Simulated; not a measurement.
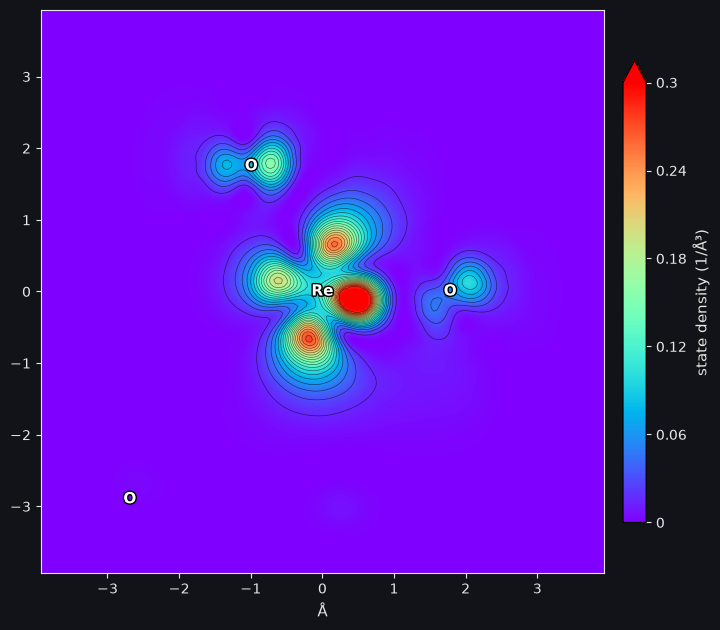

Figure. Re on an aluminium site in Al2O3 (40-site supercell, relaxed). Density of the Kohn–Sham states between +0.33 and +0.64 eV from the Fermi level (set midway between the highest filled and lowest empty level), scaled to one electron: a map on a plane through the defect site (centre) and two of its neighbours; periodic copies of the defect may show near the edges.

Host space group Cmc2_1; k mesh 2×2×2, Gaussian smearing of 0.05 eV; spin-polarised. The Re atom has relaxed 0.4 Å away from where it was put; distances are from its end position. The host cell comes from a database of computed structures, not from a measurement. Periodic copies of the defect are only 7.4 Å apart, so its states may overlap. The defect started at one place with small seeded moments; other sites and spin states weren't tried.

The calculation used DFT PBE, scalar-relativistic, plane waves, PAW.

Core electrons are frozen (PAW), so the fields are smoothed inside the atomic spheres.

Is this a localised defect state, and where does it sit?

The summed density of these states is localised: about 95 % of it stands above the even share that like atoms far from the site hold, and about 85 % lies on the five atoms within 2.2 Å of the site, out of 40. The largest shares are on the Re atom at the site (55 %), one O atom 1.8 Å from the site (10 %), one O atom 2.0 Å from the site (10 %) and one O atom 2.0 Å from the site (under 10 %).
Shares are sums over atomic cells sized by the Bader volumes.
Projected on a minimal set of atomic orbitals, a measure other than the cells, its character is Re 5d (55 %), O 2p (20 %) and Re 6s (10 %).
The window holds 2 spin-orbitals, empty.
The perfect supercell's gap on this k mesh is 4.4 eV (semilocal functionals narrow gaps, and a coarse mesh can miss the band edges).

Run times: 24 s (state densities), 6.4 s (perfect supercell) and 2.9 min (neutral defect), on 4 threads of Arm Neoverse V1 (shared host).
